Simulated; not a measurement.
GeSe2, space group I-42d (No. 122), a = 5.937 Å, b = 5.937 Å, c = 9.571 Å, α = 90.00°, β = 90.00°, γ = 90.00°

```
site  Wyckoff       x       y       z
  Ge       4a  0.5000  0.0000  0.7500
  Se       8d  0.7500  0.7620  0.8750
```

The structure is the input geometry of an electronic-structure calculation and need not be at equilibrium.

### Describe the coordination of Ge.

GeSe4: a slightly distorted tetrahedron (coordination number 4, S = 0.75; next best see-saw, S = 6.9). Bonds: 4 × Ge–Se 2.37 Å. The next neighbour, not counted, lies at 3.81 Å.

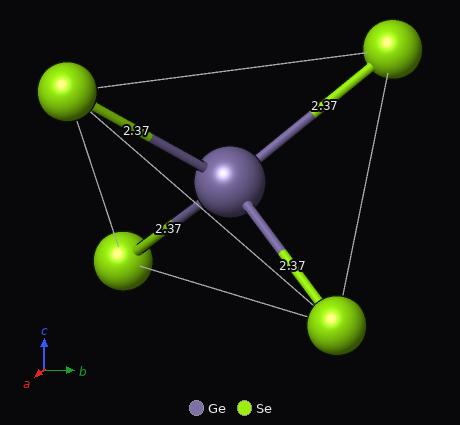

The polyhedron about Ge. Continuous shape measures are computed against ideal polyhedra (0 is ideal; above about 3 the distortion is strong).

Time and hardware: the PBE single point behind this (18 atoms in its input) took 18 s of wall time on 4 threads of Arm Neoverse N1, with a peak memory of 1.7 GiB. The host was shared, and the program was a development build.
